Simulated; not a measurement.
**Zr₂C: density, localisation and related maps**

```
Zr C
1.0
     0.00000   -1.92806    5.38533
     0.00000   -5.78417    0.00000
     5.00924   -2.89208    0.00000
Zr C
6 3
Cartesian
  3.3395 -5.7842 3.9449
  1.6697 -2.8921 3.9449
  0.0000 -5.7842 3.9449
  3.3395 -7.7122 1.4405
  1.6697 -4.8202 1.4405
  0.0000 -1.9280 1.4405
  3.3395 -3.8561 2.6927
  1.6697 -6.7482 2.6927
  0.0000 -3.8561 2.6927
```

Space group R-3m; a cell that goes back to a database of computed crystals (as listed there, or changed since), not necessarily the ambient phase.

All numbers below come from an electronic-structure code, DFT r2SCAN, scalar-relativistic, plane waves, PAW.

The density is the valence pseudo-density of a PAW calculation; it isn't the true density close to the nuclei.

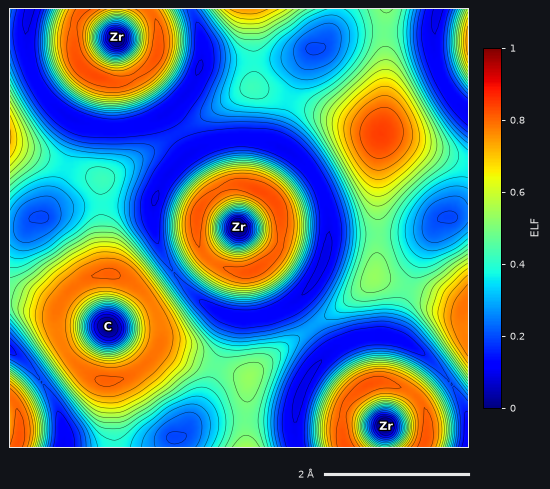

Figure 1. Electron localisation function on the (001) plane of the calculation cell.

### What does the map show?

The plane passes through Zr and C nuclei. Zr–C (2.30 Å): the ELF peaks at about 0.80 in the valence shell of C, 0.7 Å from its nucleus, and is about 0.20 at the midpoint; no localised pair shows between them. Zr–Zr (3.16 Å): the ELF is about 0.15 at the midpoint (no localised pair shows between them). The ELF has a maximum of about 0.85 in the space between the atoms, 2.4 Å from six Zr atoms, on no atom or two-centre bond. The features right at Zr lie inside the PAW spheres, where the map follows smoothed inner orbitals and isn't to be read closely.

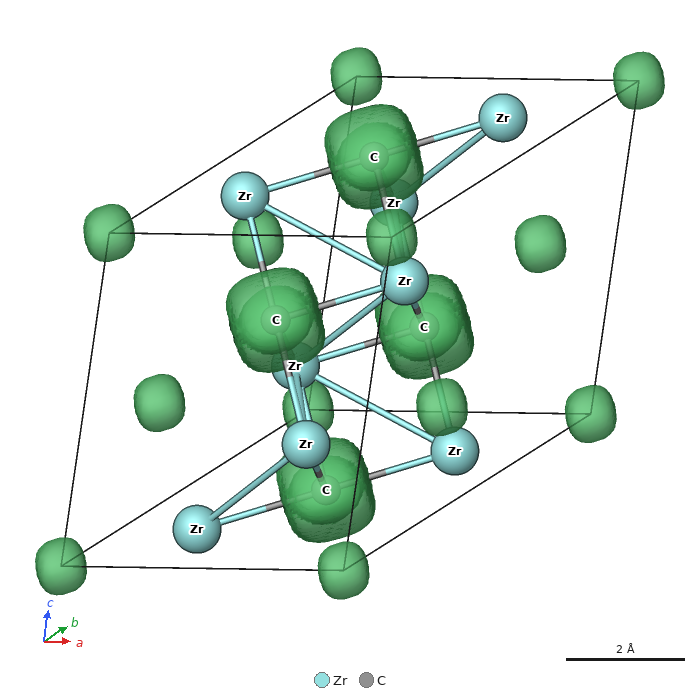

Figure 2. Isosurface of the ELF at 0.75 (green), seen at an oblique angle. Core shells and regions of very low density are left out. Sticks mark near contacts.

### What do the ELF domains correspond to?

The surface consists of three regions wrapped around C (the valence shell of each) and three pockets between the atoms, centred on no nucleus (multi-centre or interstitial), counted in one cell of 9 atoms. Regions shared between cells count once.

### Does the calculation make it a metal, or give it a gap?

It is gapless in this calculation (a metal or semimetal).

Cost: the r2SCAN cell relaxation behind this (9 atoms in its input) needed 3.4 min of wall time on 2 threads of Intel Xeon Platinum 8259CL (Skylake/Cascade Lake), with a peak memory of 1.6 GiB. Launch command: `dft run input.yaml --threads 2 --pin off --max-ram 5120MiB --backend cpu --events-out ev --progress --plain --runs-dir out`. The host was shared with other jobs. The program was a development build.
